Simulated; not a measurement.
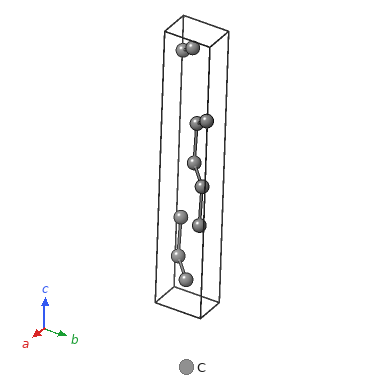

System: C, space group R-3m (No. 166). The picture shows the cell.

Starting cell:
```xyz
10
Lattice="-2.5195 0.0000 0.0000 -1.2597 -2.1819 0.0000 1.2597 0.7273 10.3668" Properties=species:S:1:pos:R:3 pbc="T T T"
C     1.0074    0.5816    9.0624
C    -2.7718   -1.6003    7.5183
C    -0.2523   -0.1457    1.3036
C    -2.7718   -1.6003    4.9103
C    -0.2523   -0.1457    2.8488
C    -2.7718   -1.6003    3.3651
C    -0.2523   -0.1457    9.5818
C    -1.5121   -0.8730    6.9989
C    -1.5121   -0.8730    0.7843
C    -1.5121   -0.8730    5.4295
```

Computed with an electronic-structure code: rigid slide of a crystal across a plane by tilting cell vector c, one fault a cell, unrelaxed, by plane-wave density functional theory with PAW datasets, free energies less that of the undisturbed cell; scalar-relativistic. Level: PBE, no spin polarisation.

- wave cutoff: 420 eV
- k mesh: 10×10×3
- occupations: Gaussian
- smearing width: 0.05 eV
- k shift: (0, 0, 0) (mesh steps)
- start: relaxed
- height of the cut: 0 (fraction of cell vector c)
- slip vector: (1, 0) (multiples of cell vectors a and b)

The points at slip 0.6, 0.7, 0.8 and 0.9 follow from computed ones by symmetry.

Predict the fault energy, shear traction and gap on the k mesh against slip. The slip takes the values 0.0, 0.1, 0.2, 0.3, 0.4, 0.5, 0.6, 0.7, 0.8, 0.9.

The highest fault energy among the points, a lower bound to the barrier to rigid slip along this vector, is 12100 mJ/m² at slip 0.5; no local minimum, hence no metastable fault, shows among the points. The shear traction goes from 0 GPa at slip 0.0 to −54 GPa at 0.9, not monotonically, with a high of 144 GPa at 0.3 and a low of −144 GPa at 0.7. The gap on the k mesh is zero at slip 0.5 and open elsewhere, at most 4.469 eV at 0.0. The spacing at cut is 1.57 Å.

```csv
slip (fraction of the slip vector),fault energy (mJ/m²),shear traction (GPa),gap on the k mesh (eV)
0.0,0.0,0,4.469
0.1,687.5,54,4.251
0.2,2725.2,106,3.694
0.3,5921.9,144,2.347
0.4,9652.3,143,0.780
0.5,12096.5,0,0.000
0.6,9652.3,-143,0.780
0.7,5921.9,-144,2.347
0.8,2725.2,-106,3.694
0.9,687.5,-54,4.251
```

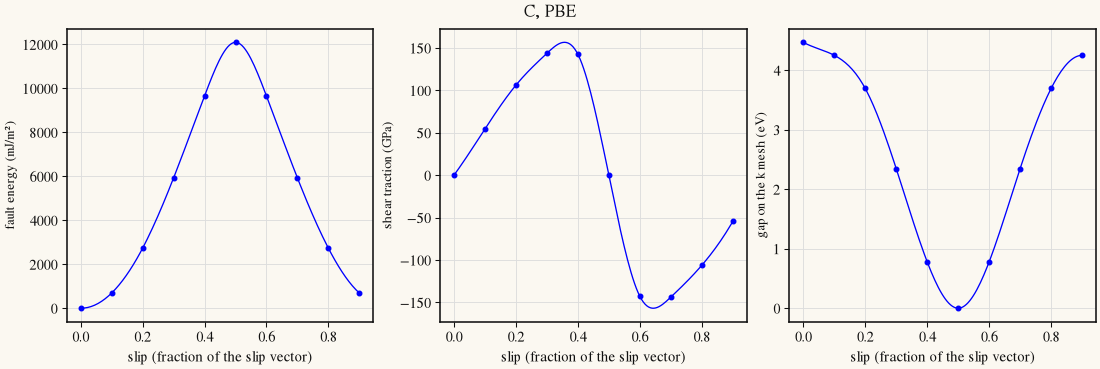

Keep in mind: gap closes along the scan on a mesh chosen for the insulator; odd k mesh can miss points on the zone edge.

Run times: 6 of the runs behind this (PBE single point; inputs of 10 atoms) took 3.5 to 11 s of wall time each (median 10 s), on 2 threads of Arm Neoverse V1. Launch command: `dft run input.yaml --threads 2 --pin off --max-ram 5120MiB --backend cpu --events-out ev --progress --plain --runs-dir out`. The hosts were shared with other jobs. The program was a development build.
